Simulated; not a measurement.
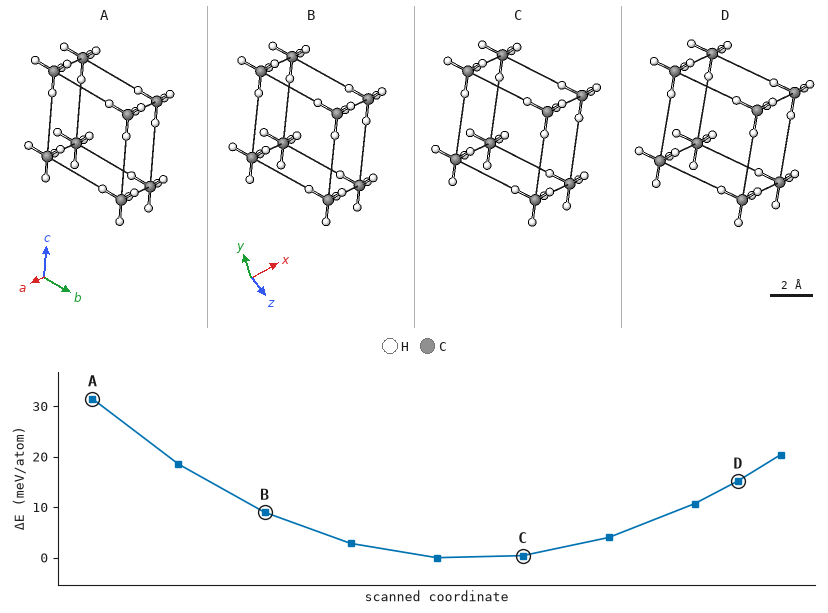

A scan of a crystal of H4C (I-43m) along one coordinate. x, y and z are the Cartesian axes of the input. Style: ball-and-stick. Shown: the cell of the calculation, slightly off an axis.

Theory: DFT LDA, scalar-relativistic, plane waves, PAW. Settings: plane-wave cutoff 420 eV; k-point mesh 6 × 6 × 6; occupations gaussian; smearing width 0.05 eV; no spin polarisation. Energies (free energies at the smearing named) are counted from the cell as listed in its source, which wasn't relaxed.

Q: What is being scanned?

A: The cell is strained along x alone, with the atoms kept at their fractional coordinates. In the frames the strain is −0.10 (A), −0.05 (B), 0.025 (C), 0.0875 (D). The lowest computed point lies at the strain 0.00 (0.0 meV/atom). The end points stand at 31.5 meV/atom (−0.10) and 20.4 meV/atom (0.10). The unrelaxed reference is under a pressure of 0.6 GPa, which tilts the curve. The distortion takes the space group from I-43m to I-42m. At the strain −0.10 the cell of the drawing goes a 4.294 → 4.155 Å, b 4.294 → 4.155 Å, c 4.294 → 4.155 Å, α 109.5° → 115.1°, β 109.5° → 106.8°, γ 109.5° → 106.8°.

Run times: 10 of the runs behind this (LDA single point; inputs of 5 atoms) needed 0.74 to 1.4 s of wall time each (median 0.82 s), on one thread (processor not recorded). Launch command: `dft run input.yaml --threads 1 --pin off --max-ram 1228MiB --backend cpu --events-out ev --progress --plain --runs-dir out`. The program was a development build.
